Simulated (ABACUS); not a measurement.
# HgTe: 7 runs along one coordinate

System: HgTe (Fm-3m, 2 atoms in the cell).
Method: Kohn-Sham DFT of a periodic cell, PBE, PseudoDojo NC SR 0.4.1 PBE standard, no spin polarisation (ABACUS 3.10.1).

The 7 runs differ only in the geometry, by an even scaling of the cell at fixed fractional positions. The structure derives from an entry of the Crystallography Open Database.

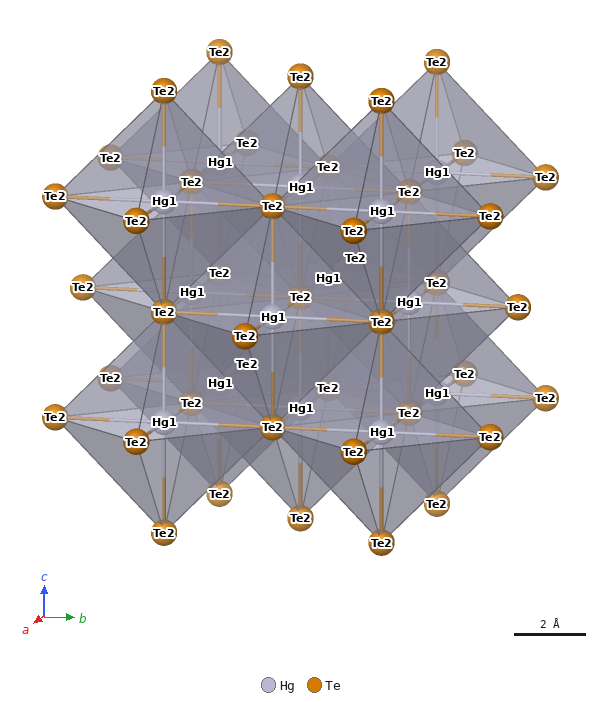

Figure 1. The structure of run 4 (polyhedral view of the cell 4 times as large as that of the calculation, set on its symmetry axes, seen slightly off an axis; polyhedra are completed across the faces of the cell; atoms are numbered from 1 in the order of the input).

### The input of run 4
```
INPUT_PARAMETERS
suffix              HgTe
calculation         scf
basis_type          pw
pseudo_dir          ./
symmetry            1
dft_functional      pbe
ecutwfc             83
pseudo_rcut         10
nspin               1
nbands              22
ks_solver           dav
smearing_method     fd
smearing_sigma      0.00367493
scf_thr             1e-08
scf_nmax            100
mixing_type         broyden
mixing_beta         0.7
cal_force           1
cal_stress          1
kpar                4
```

### File STRU of run 4
```
ATOMIC_SPECIES
Hg 200.5920 Hg.upf
Te 127.6000 Te.upf

LATTICE_CONSTANT
1.8897261246

LATTICE_VECTORS
0.0000000000 3.1800000000 3.1800000000
3.1800000000 0.0000000000 3.1800000000
3.1800000000 3.1800000000 0.0000000000

ATOMIC_POSITIONS
Direct

Hg
0.0
1
0.0000000000 0.0000000000 0.0000000000 1 1 1

Te
0.0
1
0.5000000000 0.5000000000 0.5000000000 1 1 1
```

### File KPT of run 4
```
K_POINTS
0
Gamma
7 7 7 0 0 0
```

Command:
```bash
OMP_NUM_THREADS=1 mpirun -np 4 abacus > log
```

Run 2 differs from it as follows:
```diff
-0.0000000000 3.1800000000 3.1800000000
-3.1800000000 0.0000000000 3.1800000000
-3.1800000000 3.1800000000 0.0000000000
+0.0000000000 3.1370217585 3.1370217585
+3.1370217585 0.0000000000 3.1370217585
+3.1370217585 3.1370217585 0.0000000000
```

### Results, with one run withheld

```tsv
run	volume per atom (Å³)	free energy per atom, from the lowest run given (meV)	pressure (GPa)
1	30.228	0.00	−1.89
2	30.871	?	?
3	31.514	20.63	−3.22
4	32.157	34.59	−3.75
5	32.801	50.53	−4.20
6	33.444	68.15	−4.59
7	34.087	87.20	−4.92
```

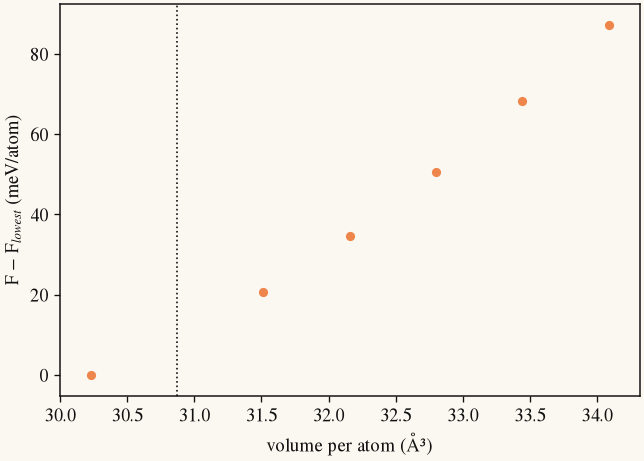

Figure 2. Free energy per atom of the runs given; the dotted line marks run 2.

What should run 2 give?

A cubic polynomial in V^(−2/3) (the Birch–Murnaghan form), fitted to the 6 runs given, misses them by at most 0.01 meV per atom. With x = V^(−2/3) − 0.09854 Å⁻², it reads F = 38.643 − 11864 x + 7.0397e+05 x² + 6.1162e+06 x³ (meV per atom). At run 2 it gives 8.98 meV per atom, and the run itself gives 8.97. The slope of the fit gives a pressure −dF/dV of −2.59 GPa there, and the run prints −2.61 GPa. The fit has no minimum inside this range.

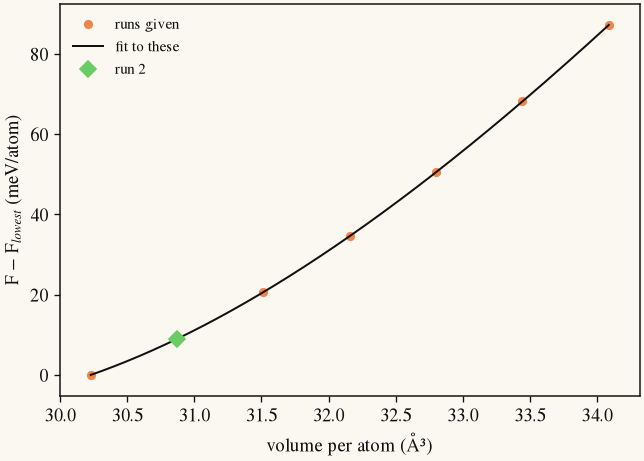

Figure 3. The fit and the withheld run.

### Some lines of the output (run 2)
```
[...]
                          Volume (Bohr^3) = 416.657
                             Volume (A^3) = 61.7422
 E_Fermi        0.7189214032         9.7814274980
 E_Fermi        0.7293145478         9.9228334849
 E_Fermi        0.7251718595         9.8664693188
 E_Fermi        0.7242188313         9.8535027046
 E_Fermi        0.7242458652         9.8538705196
 E_KS(sigma->0) -542.9589561551      -7387.3355838412
 E_Fermi        0.7242253512         9.8535914119
 final etot is -7387.3393067 eV
 EFERMI = 9.8535914119 eV
 TOTAL-PRESSURE: -26.072041 KBAR
 !FINAL_ETOT_IS -7387.3393066709568302 eV
```

Notes: Spin–orbit coupling is left out, which matters for Hg.

Run times: 7 timed runs behind this (PBE equation of state; inputs of 2 atoms) needed 13 to 27 s of wall time each (median 16 s), on 4 MPI ranks of AMD EPYC 7R43 (Zen 3). The hosts were shared with other jobs, which can slow a run.
